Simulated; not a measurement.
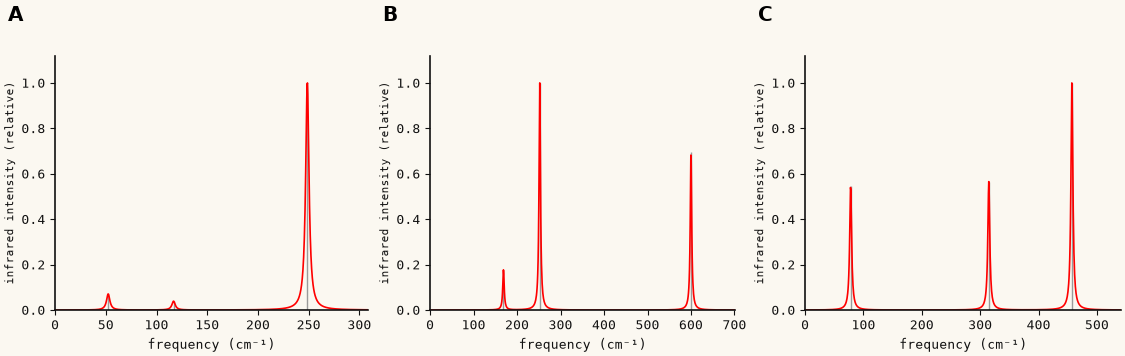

Each panel shows the infrared spectrum of the zone-centre phonons for one of these solids: Cs₂TiBr₆, Fm-3m (No. 225), 33.4 Å³/atom; HfO₂, P4_2/nmc (No. 137), 11.0 Å³/atom; SrGeO₃, Pm-3m (No. 221), 11.0 Å³/atom.

Method: perturbation theory at the zone centre of a relaxed insulator, optical modes (intensities summed over a level), dielectric tensors and Born charges, a negative frequency is imaginary, spin-unpolarised plane waves. Level: PBEsol.

### Match the panels to the solids.

A is Cs₂TiBr₆ (strongest line at 248.6, highest clear line at 248.6 cm⁻¹); B is SrGeO₃ (strongest line at 252.1, highest clear line at 600.0 cm⁻¹); C is HfO₂ (strongest line at 457.1, highest clear line at 457.1 cm⁻¹).

For SrGeO₃, limits of the calculation: response not fully shown to be converged on the k mesh.

Run times: 3 timed runs behind this (PBEsol phonon) needed 16 s to 3.4 min of wall time each, on 4 threads of various Arm Neoverse and Intel Xeon processors. The hosts were shared, so the times are rough. The program was a development build.
